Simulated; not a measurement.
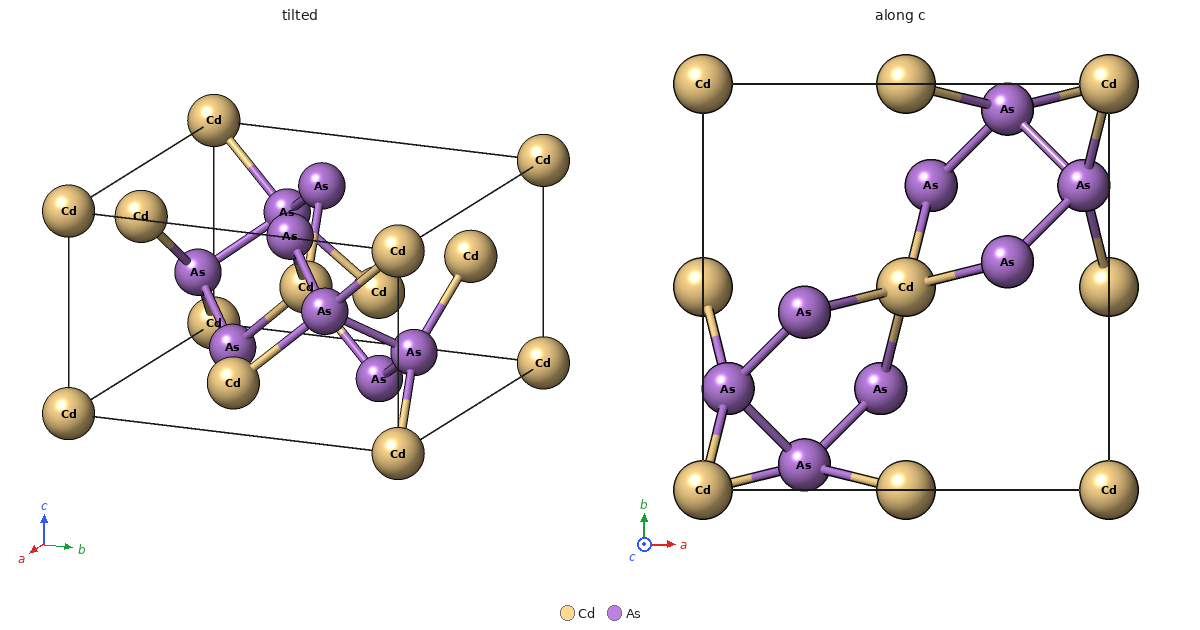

An orthographic ball-and-stick view of the structure, slightly off an axis and along the c axis. One conventional unit cell is framed, with atoms on its boundary repeated.

CdAs₂, space group I4_122 (No. 98), a = 8.050 Å, b = 8.050 Å, c = 4.709 Å, α = 90.00°, β = 90.00°, γ = 90.00°. Source of the structure: a structure listed in the Materials Project. Earlier steps of the study may have refined or changed the cell and positions. An electronic-structure calculation with the program was run on it.

This one geometry was computed with an electronic-structure code (DFT, plane waves, PAW) at six levels of theory: dielectric-dependent PBE0 (fraction 1/eps_inf of PBE), HSE06, LC-wPBE, PBE with spin-orbit coupling, PBE and PBE0. It was relaxed beforehand with r2SCAN.

Which level gives the highest pressure at this volume, and what does that say about its equilibrium volume?

Highest: PBE with spin-orbit coupling (1.8 GPa) and PBE (1.8 GPa), which points to the largest equilibrium volume. Lowest, with the smallest volume: LC-wPBE (-4.0 GPa). Levels within 0.5 GPa of each other can't be told apart.

How does the band gap change with the level of theory?

PBE with spin-orbit coupling: a gap of 0.23 eV, indirect; PBE: a gap of 0.24 eV, indirect; dielectric-dependent PBE0 (fraction 1/eps_inf of PBE): a gap of 0.52 eV, indirect; HSE06: a gap of 0.92 eV, indirect; PBE0: a gap of 1.44 eV, indirect; LC-wPBE: a gap of 5.19 eV, indirect.

Collect the results in a table.

| level | cutoff (eV) | k-mesh of the run's cell | gap (eV) | pressure (GPa) |
| --- | --- | --- | --- | --- |
| dielectric-dependent PBE0 (fraction 1/eps_inf of PBE) | 420 | 4×4×4 | 0.52 | 1.3 |
| HSE06 | 420 | 4×4×4 | 0.92 | -0.1 |
| LC-wPBE | 420 | 4×4×4 | 5.19 | -4.0 |
| PBE with spin-orbit coupling | 420 | 6×6×6 | 0.23 | 1.8 |
| PBE | 420 | 6×6×6 | 0.24 | 1.8 |
| PBE0 | 420 | 4×4×4 | 1.44 | -0.2 |

Gaps are taken on the k-mesh, the band path or extra points of each run.

Time and hardware: 6 timed runs behind this (inputs of 6 atoms) took 12 s to 6.8 min of wall time each (median 84 s), on 2 threads of AMD EPYC 7R13 (Zen 3), plus one NVIDIA H100 GPU for 5 of the runs. For example: PBE band structure, 20 s on 2 threads; HSE06 single point, 83 s on one NVIDIA H100 GPU, with 2 threads; PBE0 single point, 86 s on one NVIDIA H100 GPU, with 2 threads; LC-wPBE single point, 2.2 min on one NVIDIA H100 GPU, with 2 threads. This isn't a like-for-like benchmark. The hosts were shared with other jobs. The program was a development build.
